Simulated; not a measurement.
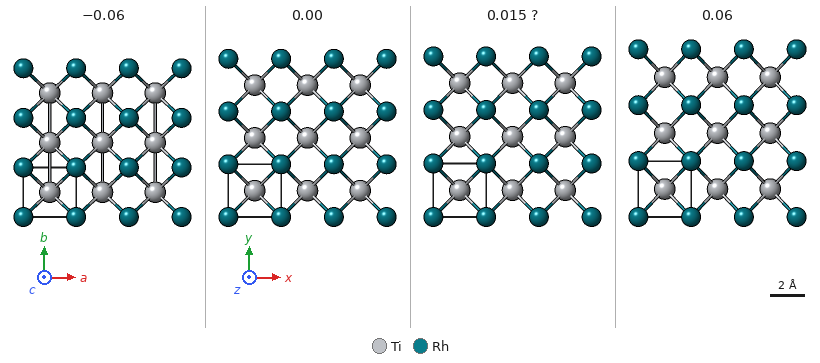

A crystal of TiRh (Pm-3m): the cell is strained along y alone, with the atoms kept at their fractional coordinates. x, y and z are the Cartesian axes of the input. The picture is a ball-and-stick view of the cell of the calculation, repeated 3 × 3 × 2 with one cell outlined, seen along the c axis.

Method: DFT PBE, scalar-relativistic, plane waves, PAW. Settings: plane-wave cutoff 420 eV; k-point mesh 16 × 16 × 16; occupations gaussian; smearing width 0.15 eV; no spin polarisation. Energies (free energies at the smearing named) are counted from the cell as listed in its source, which wasn't relaxed.

```csv
strain,energy change (meV/atom)
−0.060,24.4
−0.030,3.8
0.000,0.0
0.015,?
0.045,16.7
0.060,27.9
```

**One row is withheld. What is its energy?**

A straight line between the two neighbours gives 5.6 meV/atom. A cubic through the four nearest rows (−0.030, 0.000, 0.045, 0.060) gives, with Lagrange weights, (−0.1000)(3.8) + (0.7500)(0.0) + (0.6000)(16.7) + (−0.2500)(27.9) = 2.7 meV/atom. The calculation gives 2.8 meV/atom, so the cubic is 0.1 meV/atom too low and the straight line 2.8 meV/atom too high, as the curve bends upwards here.

The whole profile:

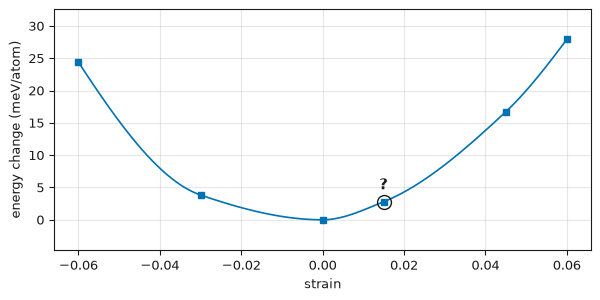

Run times: 6 of the runs behind this (PBE single point; inputs of 2 atoms) needed 5 to 16 s of wall time each (median 12 s), on one thread (processor not recorded). The program was a development build.
